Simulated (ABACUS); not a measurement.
# MgS (F-43m) in ABACUS: equation of state

Aim: energy against volume of MgS in PBE, for its equilibrium volume and stiffness.

Program: ABACUS 3.10.1. These are calculated values, not measurements. Logs are shortened: lines on timing, memory, paths and dates and some standing lists are left out, and cuts for length are marked.

## 1. Starting point

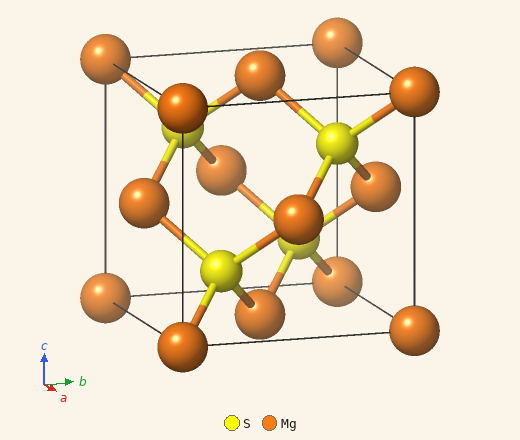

The structure, seen slightly off an axis (sulfur yellow, magnesium orange).

The cell comes from a database or a generator and needn't be the stable form of this composition.

## 2. Equation of state, PBE, 21.38 Å³/atom (volume scaled by 0.94)

The input, INPUT:

```
INPUT_PARAMETERS
suffix              MgS
calculation         scf
basis_type          pw
pseudo_dir          ./
symmetry            1
dft_functional      pbe
ecutwfc             84
pseudo_rcut         10
nspin               1
nbands              12
ks_solver           dav
smearing_method     fd
smearing_sigma      0.00367493
scf_thr             1e-08
scf_nmax            100
mixing_type         broyden
mixing_beta         0.7
cal_force           1
cal_stress          1
kpar                4
```

The input, STRU:

```
ATOMIC_SPECIES
S 32.0600 S.upf
Mg 24.3050 Mg.upf

LATTICE_CONSTANT
1.8897261246

LATTICE_VECTORS
0.0000000000 2.7752850422 2.7752850422
2.7752850422 0.0000000000 2.7752850422
2.7752850422 2.7752850422 0.0000000000

ATOMIC_POSITIONS
Direct

S
0.0
1
0.2500000000 0.2500000000 0.2500000000 1 1 1

Mg
0.0
1
0.0000000000 0.0000000000 0.0000000000 1 1 1
```

The input, KPT:

```
K_POINTS
0
Gamma
8 8 8 0 0 0
```

Potentials or basis: PseudoDojo NC SR 0.4.1 PBE standard, plane waves.

Started as:

```
OMP_NUM_THREADS=1 mpirun -np 4 abacus > log
```

running log:

```text
ABACUS v3.10.1

               Atomic-orbital Based Ab-initio Computation at UStc

 ------------------------------------------------------------------------------------

 READING GENERAL INFORMATION
                           global_out_dir = OUT.MgS/
                           global_in_card = INPUT
                               pseudo_dir = ./
                              orbital_dir =
                                    DSIZE = 4
                                    GSIZE = 1

 READING UNITCELL INFORMATION
                                    ntype = 2
                  lattice constant (Bohr) = 1.88973
              lattice constant (Angstrom) = 1

 READING ATOM TYPE 1
                               atom label = S
                      L=0, number of zeta = 1
                      L=1, number of zeta = 1
                      L=2, number of zeta = 1
             number of atom for this type = 1

 READING ATOM TYPE 2
                               atom label = Mg
                      L=0, number of zeta = 1
                      L=1, number of zeta = 1
                      L=2, number of zeta = 1
             number of atom for this type = 1

                        TOTAL ATOM NUMBER = 2
DIRECT COORDINATES
    atom                   x                   y                   z     mag                  vx                  vy                  vz
taud_S1            0.2500000000        0.2500000000        0.2500000000  0.0000        0.0000000000        0.0000000000        0.0000000000
taud_Mg1            0.0000000000        0.0000000000        0.0000000000  0.0000        0.0000000000        0.0000000000        0.0000000000

                          Volume (Bohr^3) = 288.502
                             Volume (A^3) = 42.7516

 Lattice vectors: (Cartesian coordinate: in unit of a_0)
                   +0            +2.77529            +2.77529
             +2.77529                  +0            +2.77529
             +2.77529            +2.77529                  +0
 Reciprocal vectors: (Cartesian coordinate: in unit of 2 pi/a_0)
            -0.180162           +0.180162           +0.180162
            +0.180162           -0.180162           +0.180162
            +0.180162           +0.180162           -0.180162
 The esolver type has been set to : ksdft_pw

                PAO radial cut off (Bohr) = 10

 Read in pseudopotential file is S.upf
                     pseudopotential type = NC
          exchange-correlation functional = PBE
                 nonlocal core correction = 1
                        valence electrons = 6
                                     lmax = 2
                           number of zeta = 2
                     number of projectors = 6
                           L of projector = 0
                           L of projector = 0
                           L of projector = 1
                           L of projector = 1
                           L of projector = 2
                           L of projector = 2
                PAO radial cut off (Bohr) = 10

 Read in pseudopotential file is Mg.upf
                     pseudopotential type = NC
          exchange-correlation functional = PBE
                 nonlocal core correction = 0
                        valence electrons = 10
                                     lmax = 1
                           number of zeta = 3
                     number of projectors = 4
                           L of projector = 0
                           L of projector = 0
                           L of projector = 1
                           L of projector = 1
     initial pseudo atomic orbital number = 9

 SETUP THE ELECTRONS NUMBER
             electron number of element S = 6
       total electron number of element S = 6
            electron number of element Mg = 10
      total electron number of element Mg = 10
            AUTOSET number of electrons:  = 16
                           occupied bands = 8
                                   NBANDS = 12
                                   NLOCAL = 18

%%%%%%%%%%%%%%%%%%%%%%%%%%%%%%%%%%%%%%%%%%%%%%%%%%%%%%%%%%%%%%%%%%%%%%%%%%%%%%%%%%%%%%%%%%%%%%%%%%%%%%%%%%
 Warning: the number of valence electrons in pseudopotential > 2 for Mg: [Ne] 3s2
 Pseudopotentials with additional electrons can yield (more) accurate outcomes, but may be less efficient.
 If you're confident that your chosen pseudopotential is appropriate, you can safely ignore this warning.
%%%%%%%%%%%%%%%%%%%%%%%%%%%%%%%%%%%%%%%%%%%%%%%%%%%%%%%%%%%%%%%%%%%%%%%%%%%%%%%%%%%%%%%%%%%%%%%%%%%%%%%%%%

 SETUP THE PLANE WAVE BASIS
 energy cutoff for charge/potential (unit:Ry) = 336
            fft grid for charge/potential = [ 45, 45, 45 ]
                        fft grid division = [ 1, 1, 1 ]
[... 76 lines left out ...]
                     BRAVAIS LATTICE NAME = 02. Cubic I (body-centered)
                                    ibrav = 2
                       right hand lattice = 1
(for k-lattice: )
                             BRAVAIS TYPE = 2
                     BRAVAIS LATTICE NAME = 02. Cubic I (body-centered)
                                    ibrav = 2
                       right hand lattice = 1
                        ROTATION MATRICES = 48
                               nkstot_ibz = 29
K-POINTS REDUCTION ACCORDING TO SYMMETRY
     IBZ    DIRECT_X    DIRECT_Y    DIRECT_Z  WEIGHT  ibz2bz
       1  0.00000000  0.00000000  0.00000000  0.0020       0
       2  0.12500000  0.12500000  0.12500000  0.0156       1
       3  0.25000000  0.25000000  0.25000000  0.0156       2
       4  0.37500000  0.37500000  0.37500000  0.0156       3
       5  0.50000000  0.50000000  0.50000000  0.0078       4
       6  0.12500000  0.12500000  0.00000000  0.0117       9
[... 21 lines left out ...]
      28 -0.12500000  0.50000000  0.37500000  0.0234     101
      29  0.50000000  0.25000000 -0.25000000  0.0117     166

                               nkstot now = 29
[... K-POINTS DIRECT COORDINATES: 29 rows ...]

           k-point number in this process = 8
       minimum distributed K point number = 7
[... stars of the k points ...]

[... K-POINTS CARTESIAN COORDINATES: 8 rows ...]

[... K-POINTS DIRECT COORDINATES: 8 rows ...]

 SETUP PLANE WAVES FOR WAVE FUNCTIONS
     energy cutoff for wavefunc (unit:Ry) = 84
              fft grid for wave functions = [ 45, 45, 45 ]
                    number of plane waves = 4477
                         number of sticks = 361

 PARALLEL PW FOR WAVE FUNCTIONS
     PROC   COLUMNS(POT)             PW
        1            361           4477
 --------------- sum -------------------
        1            361           4477

 SETUP NONLOCAL PSEUDOPOTENTIALS IN PLANE WAVE BASIS
 S non-local projectors:
 projector 1 L=0
 projector 2 L=0
 projector 3 L=1
 projector 4 L=1
 projector 5 L=2
 projector 6 L=2
 Mg non-local projectors:
 projector 1 L=0
 projector 2 L=0
 projector 3 L=1
 projector 4 L=1
      TOTAL NUMBER OF NONLOCAL PROJECTORS = 26

 Init Non-Local PseudoPotential table :
 Init Non-Local-Pseudopotential done.

                                     npwx = 3758

 Make real space PAO into reciprocal space.
       max mesh points in Pseudopotential = 1001
     dq(describe PAO in reciprocal space) = 0.01
                                    max q = 1104

 number of pseudo atomic orbitals for S is 2
WARNING: norm of atomic wavefunction # 2 of atomic type S is 0.999996, renormalized

 number of pseudo atomic orbitals for Mg is 3
WARNING: norm of atomic wavefunction # 3 of atomic type Mg is 0.9998, renormalized

 -------------------------------------------
 SELF-CONSISTENT
 -------------------------------------------
                                 init_chg = atomic

 PW ALGORITHM --------------- ION=   1  ELEC=   1--------------------------------
 Notice: Threshold on eigenvalues was too large.
 hsover_error=0.16 > DRHO=0.122703
 Origin diag ethr = 0.01
 New diag ethr = 0.000766895

 Density error is 0.123808807616
                          Error Threshold = 0.000766895420014
----------------------------------------------------------
     Energy           Rydberg                 eV
----------------------------------------------------------
 E_KohnSham     -141.0429152769      -1918.9873102968
 E_Harris       -141.2142972733      -1921.3190819834
 E_Fermi        0.3950983166         5.3755883762
----------------------------------------------------------
[... 51 lines left out ...]
 Density error is 8.78952177708e-09
                          Error Threshold = 4.83590789383e-09
----------------------------------------------------------
     Energy           Rydberg                 eV
----------------------------------------------------------
 E_KohnSham     -141.0710237715      -1919.3697459856
 E_KS(sigma->0) -141.0710237715      -1919.3697459856
 E_Harris       -141.0706706734      -1919.3649418391
 E_band         -26.6042994680       -361.9700640627
 E_one_elec     -100.4423884456      -1366.5888035899
 E_Hartree      50.3482547829        685.0231494027
 E_xc           -22.3555127775       -304.1623554859
 E_Ewald        -68.6213773312       -933.6417363125
 E_entropy(-TS) -0.0000000000        -0.0000000000
 E_descf        0.0000000000         0.0000000000
 E_exx          0.0000000000         0.0000000000
 E_Fermi        0.4186988785         5.6966904942
----------------------------------------------------------

 charge density convergence is achieved
 final etot is -1919.369746 eV
 EFERMI = 5.6966904942 eV

 STATE ENERGY(eV) AND OCCUPATIONS    NSPIN == 1
 1/8 kpoint (Cartesian) = 0.0000 0.0000 0.0000 (3719 pws)
       1       -70.0250     0.00390625
       2       -36.8067     0.00390625
       3       -36.8067     0.00390625
       4       -36.8067     0.00390625
       5       -7.85156     0.00390625
       6        3.62504     0.00390625
       7        3.62504     0.00390625
       8        3.62504     0.00390625
       9        7.37894    9.54739e-18
      10        11.7009    2.75333e-55
      11        11.7009    2.75333e-55
      12        11.7009    2.75333e-55
[... 57 lines left out ...]
 6/8 kpoint (Cartesian) = 0.0000 0.0000 0.045040 (3747 pws)
       1       -70.0250      0.0234375
       2       -36.8072      0.0234375
       3       -36.8069      0.0234375
       4       -36.8069      0.0234375
       5       -7.72034      0.0234375
       6        2.92194      0.0234375
       7        3.43078      0.0234375
       8        3.43078      0.0234375
       9        8.27590    9.27172e-25
      10        11.1628    7.79886e-50
      11        12.1518    2.00081e-58
      12        12.1518    2.00081e-58

[... levels at 2 further k points ...]

------------------------------------------------------------------------------------------
 TOTAL-FORCE (eV/Angstrom)
------------------------------------------------------------------------------------------
                        S1         0.0000000000         0.0000000000         0.0000000000
                       Mg1         0.0000000000         0.0000000000         0.0000000000
------------------------------------------------------------------------------------------

----------------------------------------------------------------
 TOTAL-STRESS (KBAR)
----------------------------------------------------------------
        51.1518047891         0.0000000000        -0.0000000000
         0.0000000000        51.1518047891        -0.0000000000
         0.0000000000        -0.0000000000        51.1518047891
----------------------------------------------------------------
 TOTAL-PRESSURE: 51.151805 KBAR

 --------------------------------------------
 !FINAL_ETOT_IS -1919.3697459855529814 eV
 --------------------------------------------
```

It took 4.1 s on 4 MPI ranks of Intel Xeon 6975P-C (Granite Rapids), shared host; peak memory 0.36 GiB.

Results:

```
Free energy            : -1919.3697 eV
Pressure               : 5.1 GPa
Band gap on the k mesh : 3.75 eV, direct
```

## 3. Equation of state, PBE, 21.83 Å³/atom (volume scaled by 0.96)

INPUT is that of step 2.

Edit STRU of step 2 so:

```diff
@@ -8,5 +8,5 @@
 LATTICE_VECTORS
-0.0000000000 2.7752850422 2.7752850422
-2.7752850422 0.0000000000 2.7752850422
-2.7752850422 2.7752850422 0.0000000000
+0.0000000000 2.7948299470 2.7948299470
+2.7948299470 0.0000000000 2.7948299470
+2.7948299470 2.7948299470 0.0000000000
```

KPT is that of step 2.

Potentials or basis: PseudoDojo NC SR 0.4.1 PBE standard, plane waves.

Started as:

```
OMP_NUM_THREADS=1 mpirun -np 4 abacus > log
```

Run time: 4 s. Hardware: 4 MPI ranks of Intel Xeon 6975P-C (Granite Rapids), shared host; peak memory 0.36 GiB.

Results (log left out):

```yaml
Free_energy: -1919.3945 eV
Pressure: 3.6 GPa
Band_gap_on_the_k_mesh: 3.65 eV, direct
```

## 4. Equation of state, PBE, 22.29 Å³/atom (volume scaled by 0.98)

INPUT is that of step 3.

Edit STRU of step 3 so:

```diff
@@ -8,5 +8,5 @@
 LATTICE_VECTORS
-0.0000000000 2.7948299470 2.7948299470
-2.7948299470 0.0000000000 2.7948299470
-2.7948299470 2.7948299470 0.0000000000
+0.0000000000 2.8141052454 2.8141052454
+2.8141052454 0.0000000000 2.8141052454
+2.8141052454 2.8141052454 0.0000000000
```

KPT is that of step 3.

Started as:

```
OMP_NUM_THREADS=1 mpirun -np 4 abacus > log
```

Wall time 4.7 s (4 MPI ranks of Intel Xeon 6975P-C (Granite Rapids), shared host); peak memory 0.36 GiB.

Results (log left out):

* Free energy: -1919.4110 eV
* Pressure: 2.2 GPa
* Band gap on the k mesh: 3.54 eV, direct

## 5. Equation of state, PBE, 22.74 Å³/atom

INPUT is that of step 4.

Edit STRU of step 4 so:

```diff
@@ -8,5 +8,5 @@
 LATTICE_VECTORS
-0.0000000000 2.8141052454 2.8141052454
-2.8141052454 0.0000000000 2.8141052454
-2.8141052454 2.8141052454 0.0000000000
+0.0000000000 2.8331200468 2.8331200468
+2.8331200468 0.0000000000 2.8331200468
+2.8331200468 2.8331200468 0.0000000000
```

KPT is that of step 4.

Started as:

```
OMP_NUM_THREADS=1 mpirun -np 4 abacus > log
```

Run time: 4.7 s. Hardware: 4 MPI ranks of Intel Xeon 6975P-C (Granite Rapids), shared host; peak memory 0.36 GiB.

The run converged. Its results:

| Property | Result |
| --- | --- |
| Free energy | -1919.4201 eV |
| Pressure | 1.0 GPa |
| Band gap on the k mesh | 3.44 eV, direct |

## 6. Equation of state, PBE, 23.20 Å³/atom (volume scaled by 1.02)

INPUT is that of step 5.

Edit STRU of step 5 so:

```diff
@@ -8,5 +8,5 @@
 LATTICE_VECTORS
-0.0000000000 2.8331200468 2.8331200468
-2.8331200468 0.0000000000 2.8331200468
-2.8331200468 2.8331200468 0.0000000000
+0.0000000000 2.8518829780 2.8518829780
+2.8518829780 0.0000000000 2.8518829780
+2.8518829780 2.8518829780 0.0000000000
```

KPT is that of step 5.

Potentials or basis: PseudoDojo NC SR 0.4.1 PBE standard, plane waves.

Started as:

```
OMP_NUM_THREADS=1 mpirun -np 4 abacus > log
```

Run time: 4.6 s. Hardware: 4 MPI ranks of Intel Xeon 6975P-C (Granite Rapids), shared host; peak memory 0.36 GiB.

Results (log left out):

- Free energy: -1919.4225 eV
- Pressure: -0.2 GPa
- Band gap on the k mesh: 3.34 eV, direct

## 7. Equation of state, PBE, 23.65 Å³/atom (volume scaled by 1.04)

INPUT is that of step 6.

Edit STRU of step 6 so:

```diff
@@ -8,5 +8,5 @@
 LATTICE_VECTORS
-0.0000000000 2.8518829780 2.8518829780
-2.8518829780 0.0000000000 2.8518829780
-2.8518829780 2.8518829780 0.0000000000
+0.0000000000 2.8704022176 2.8704022176
+2.8704022176 0.0000000000 2.8704022176
+2.8704022176 2.8704022176 0.0000000000
```

KPT is that of step 6.

Started as:

```
OMP_NUM_THREADS=1 mpirun -np 4 abacus > log
```

Run time: 4.8 s. Hardware: 4 MPI ranks of Intel Xeon 6975P-C (Granite Rapids), shared host; peak memory 0.36 GiB.

The run converged. Its results:

* Free energy: -1919.4188 eV
* Pressure: -1.2 GPa
* Band gap on the k mesh: 3.25 eV, direct

## 8. Equation of state, PBE, 24.10 Å³/atom (volume scaled by 1.06)

INPUT is that of step 7.

Edit STRU of step 7 so:

```diff
@@ -8,5 +8,5 @@
 LATTICE_VECTORS
-0.0000000000 2.8704022176 2.8704022176
-2.8704022176 0.0000000000 2.8704022176
-2.8704022176 2.8704022176 0.0000000000
+0.0000000000 2.8886855272 2.8886855272
+2.8886855272 0.0000000000 2.8886855272
+2.8886855272 2.8886855272 0.0000000000
```

KPT is that of step 7.

Started as:

```
OMP_NUM_THREADS=1 mpirun -np 4 abacus > log
```

It took 4.8 s on 4 MPI ranks of Intel Xeon 6975P-C (Granite Rapids), shared host; peak memory 0.36 GiB.

It converged, with:

* Free energy: -1919.4096 eV
* Pressure: -2.1 GPa
* Band gap on the k mesh: 3.16 eV, direct

## 9. Equation of state, PBE

Potentials or basis: PseudoDojo NC SR 0.4.1 PBE standard, plane waves.

This step only gathers the single runs of the series.

Results:

- Equilibrium volume: 23.14 Å³/atom
- Bulk modulus: 55 GPa
- Pressure derivative of the bulk modulus: 4.1

Energy against volume, from the lowest point:
| volume (Å³/atom) | energy (meV/atom) |
| --- | --- |
| 21.376 | 26.37 |
| 21.831 | 14.00 |
| 22.285 | 5.74 |
| 22.740 | 1.19 |
| 23.195 | 0.00 |
| 23.650 | 1.85 |
| 24.105 | 6.45 |

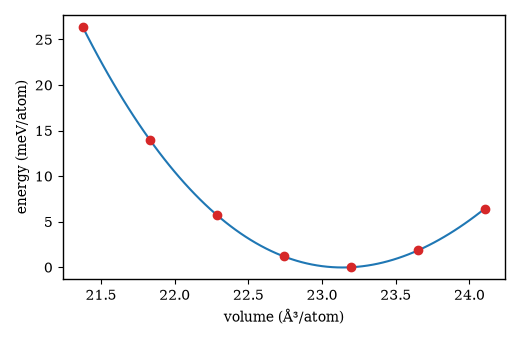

Energy against volume with the fitted curve.

PBE usually gives volumes a little too large and moduli too small. Zero-point motion and thermal expansion aren't in these numbers.
